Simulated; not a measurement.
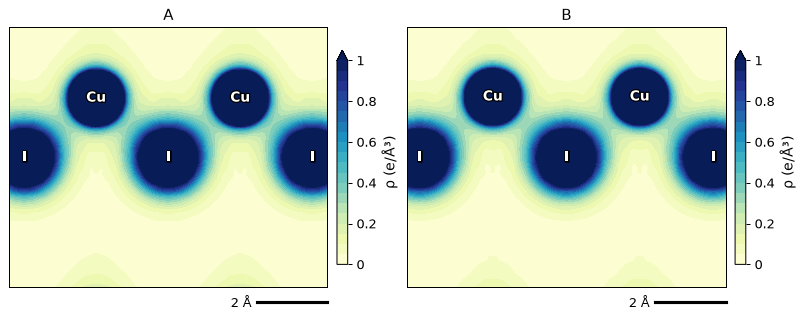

CuI. The valence charge density (pseudo) of two cells that differ in size, on the (100) plane of each (indices in the axes of the calculation cell), at one length scale and on one colour scale; one has 27.4 and the other 29.0 Å³ an atom.

Method: Kohn-Sham DFT of a periodic cell, LDA, built-in PAW.

In a PAW calculation such maps are meaningful between the atoms, not at the nuclei.

### Which is the denser cell? Describe the effect of the change.

Panel A is the smaller cell, by 6 % in volume. From the larger cell to the smaller, the shortest Cu–I contact goes from 2.70 to 2.65 Å, and the density at its midpoint from 0.35 to 0.38 e/Å³; the pressure goes from −5 to −3.6 GPa; the Kohn–Sham gap goes from 1.3 eV to 1.4 eV.

Of two timed runs behind this (inputs of 4 atoms), the shorter needed 7.2 s of wall time and the longer 35 s, on 1 to 2 threads of Intel Xeon at 2.3 GHz or Intel Xeon at 2.7 GHz. The hosts were shared, so the times are rough. The program was a development build.
